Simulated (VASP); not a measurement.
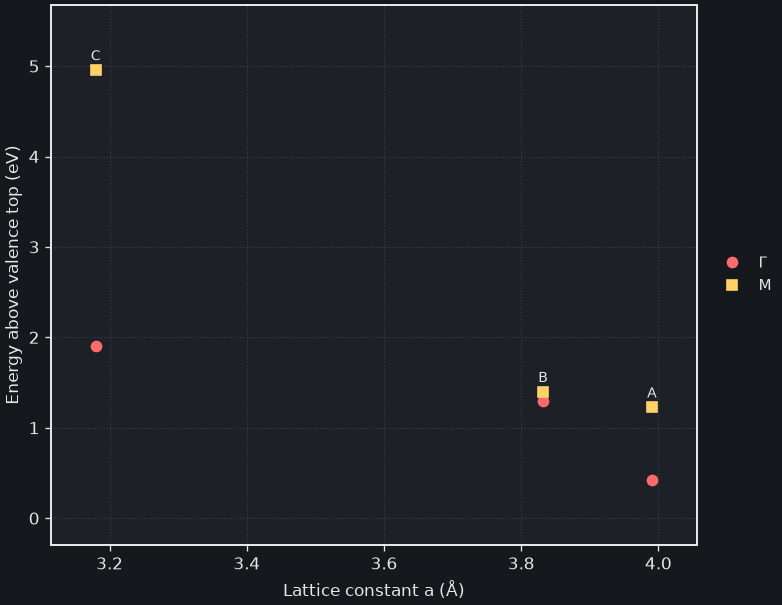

Lowest conduction level at each named k point, counted from the valence-band top at Γ, for three wurtzite crystals against the lattice constant, each in the cell that this method relaxed. All by VASP with PBEsol, without spin-orbit coupling, no moments; potentials: VASP PAW PBE potentials, release 64 (Ga_d, N); VASP PAW PBE potentials, release 64 (Ga_d, P); VASP PAW PBE potentials, release 64 (Ga_d, As).

Which letter is which compound? They are GaN, GaP and GaAs.

Answer. A is GaAs; B is GaP; C is GaN.

How does the value at Γ change from N to As?

Answer. GaN 1.90, GaP 1.29 and GaAs 0.43 eV: it falls at each step to the heavier element.

With the valence top at Γ, which of these have their lowest conduction level there too?

Answer. GaN, GaP and GaAs (direct among these points).

```
compound  a (Å)   k mesh  Γ (eV)  M (eV)
     GaN  3.180  12×12×7    1.90    4.95
     GaP  3.832    8×8×4    1.29    1.40
    GaAs  3.991  12×12×6    0.43    1.22
```

The PAW data sets were made with another functional. LDA, GGA and most meta-GGA functionals understate gaps. The usual form of GaP is zincblende. GaAs: spin-orbit coupling is left out, which matters for As. The usual form of GaAs is zincblende. The cell was derived from a database entry in an earlier step, so it needn't be the measured one.

Run times: 3 timed runs behind this (PBEsol cell relaxation; inputs of 4 atoms) took 2.3 to 10 min of wall time each, on one MPI rank of various Intel Xeon processors. Launch command: `mpirun -np 1 vasp_std > vasp.out`. The hosts were shared, so the times are rough.
